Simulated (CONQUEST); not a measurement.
## Zn: 7 runs along one coordinate

System: Zn (P6₃/mmc, 4 atoms in the cell).
Method: Kohn-Sham DFT of a periodic cell, PBE, PseudoDojo NC PBE, no spin polarisation (CONQUEST 1.3).

The 7 runs differ only in the geometry, by an even scaling of the cell at fixed fractional positions. The structure derives from an entry of the Crystallography Open Database.

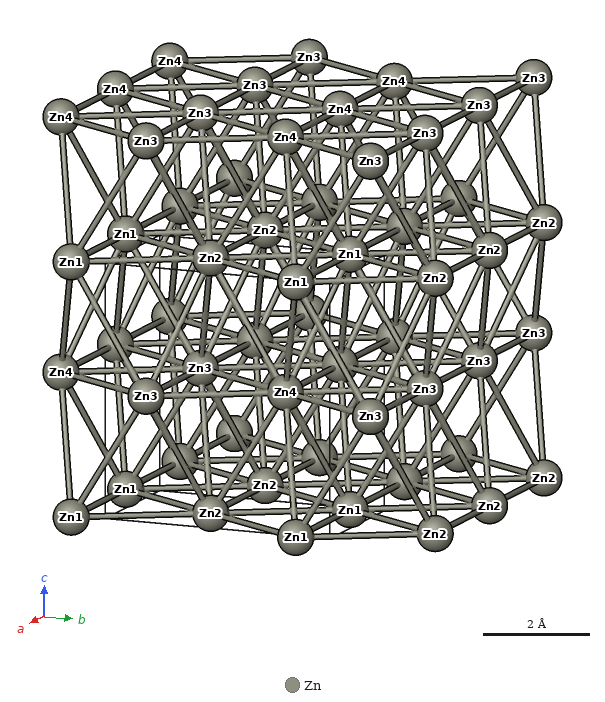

Figure 1. The structure of run 4 (ball-and-stick view of the cell of the calculation, repeated 3 × 2 × 2, seen slightly off an axis; atoms are numbered from 1 in the order of the input).

### Input of run 4
```
IO.Title Zn
IO.Coordinates coords.dat
IO.FractionalAtomicCoords T
IO.Iprint 2
IO.Iprint_init 1
General.NumberOfSpecies 1
General.PseudopotentialType hamann
AtomMove.TypeOfRun static
AtomMove.FullStress T
Grid.PointsAlongX 32
Grid.PointsAlongY 48
Grid.PointsAlongZ 48
DM.SolutionMethod diagon
Diag.MPMesh T
Diag.GammaCentred T
Diag.MPMeshX 10
Diag.MPMeshY 6
Diag.MPMeshZ 6
Diag.kT 0.00183747
minE.SCTolerance 1e-6
SC.MaxIters 100
IO.AtomChargeOutput T
%block ChemicalSpeciesLabel
1 65.390 Zn
%endblock
```

Command:
```bash
OMP_NUM_THREADS=1 Conquest
```

Lattice vectors (Å) and fractional positions of run 4:
```
   2.670000    0.000000    0.000000
   0.000000    4.624576    0.000000
   0.000000    0.000000    4.966000
Zn  0.000000  0.333333  0.250000
Zn  0.500000  0.833333  0.250000
Zn  0.000000  0.666667  0.750000
Zn  0.500000  0.166667  0.750000
```

Run 2 has the same physical settings and fractional positions; its lattice vectors (Å) are:
```
   2.633914    0.000000    0.000000
   0.000000    4.562074    0.000000
   0.000000    0.000000    4.898884
```

### Results, with one run withheld

| run | volume per atom (Å³) | free energy per atom, from the lowest run given (meV) | pressure (GPa) |
| --- | --- | --- | --- |
| 1 | 14.410 | 45.32 | 9.67 |
| 2 | 14.716 | ? | ? |
| 3 | 15.023 | 16.36 | 5.57 |
| 4 | 15.330 | 7.70 | 3.56 |
| 5 | 15.636 | 2.39 | 2.05 |
| 6 | 15.943 | 0.00 | 0.52 |
| 7 | 16.249 | 0.09 | −0.70 |

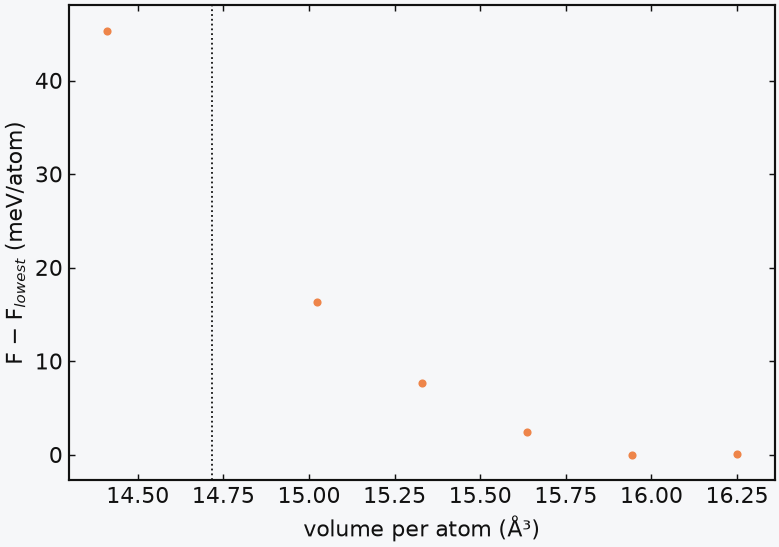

Figure 2. Free energy per atom of the runs given; the dotted line marks run 2.

Estimate the energy of run 2 from the others.

A cubic polynomial in V^(−2/3) (the Birch–Murnaghan form), fitted to the 6 runs given, misses them by at most 0.02 meV per atom. With x = V^(−2/3) − 0.16147 Å⁻², it reads F = 5.9851 + 2816.4 x + 3.2491e+05 x² + 1.6995e+06 x³ (meV per atom). At run 2 it gives 28.73 meV per atom, and the run itself gives 28.81. The slope of the fit gives a pressure −dF/dV of 7.53 GPa there, and the run prints 7.42 GPa. The two needn't agree exactly: the fit is approximate, and the printed stress carries an error of its own. The fit has its minimum at 16.078 Å³ per atom, where V d²F/dV² gives 65.9 GPa. Cell shape and fractional positions are held, so this is the stiffness under even scaling; the relaxed bulk modulus wasn't computed.

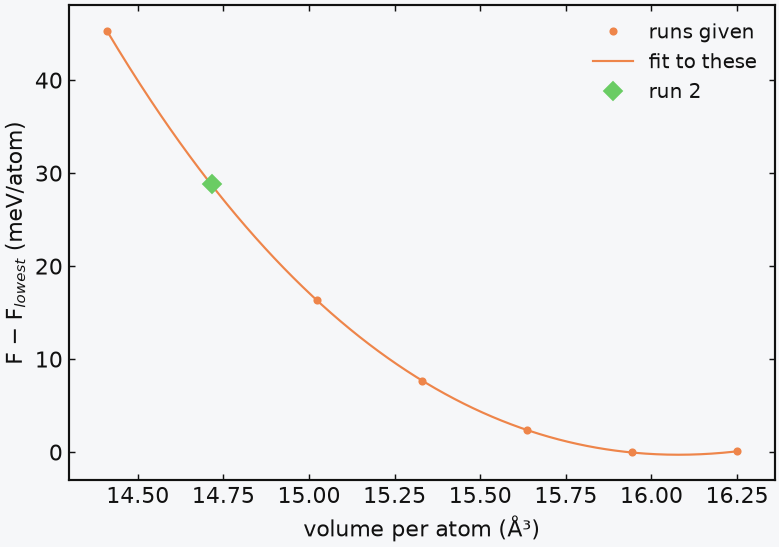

Figure 3. The fit and the withheld run.

### Some lines of the output (run 2)
```
[...]
          DFT Total Energy                 :      -836.102959492977561 Ha
          Free Energy (E-TS)               :      -836.112951042060104 Ha
          DFT Total Energy                 :      -836.110713119987963 Ha
          Free Energy (E-TS)               :      -836.111632707637796 Ha
          DFT Total Energy                 :      -836.111327301436859 Ha
          Free Energy (E-TS)               :      -836.111649506386016 Ha
          DFT Total Energy                 :      -836.111327081438844 Ha
          Free Energy (E-TS)               :      -836.111648835537721 Ha
          DFT Total Energy                 :      -836.111327705210670 Ha
          Free Energy (E-TS)               :      -836.111648674163007 Ha
          DFT Total Energy                 :      -836.111327645562824 Ha
      | Free Energy as E-TS      =      -836.111648674163007 Ha
      |* DFT total energy        =      -836.111327645562824 Ha
    force: Average pressure:      7.41901333 GPa
```

Notes: Points of doubt noted for this run: small atomic basis. With a small basis of atomic orbitals these values can differ much from converged plane-wave results.

Run times: 7 timed runs behind this (PBE equation of state) took 34 to 36 s of wall time each (median 34 s), on one thread of Intel Xeon Platinum 8488C (Sapphire Rapids). The hosts were shared, so the times are rough.
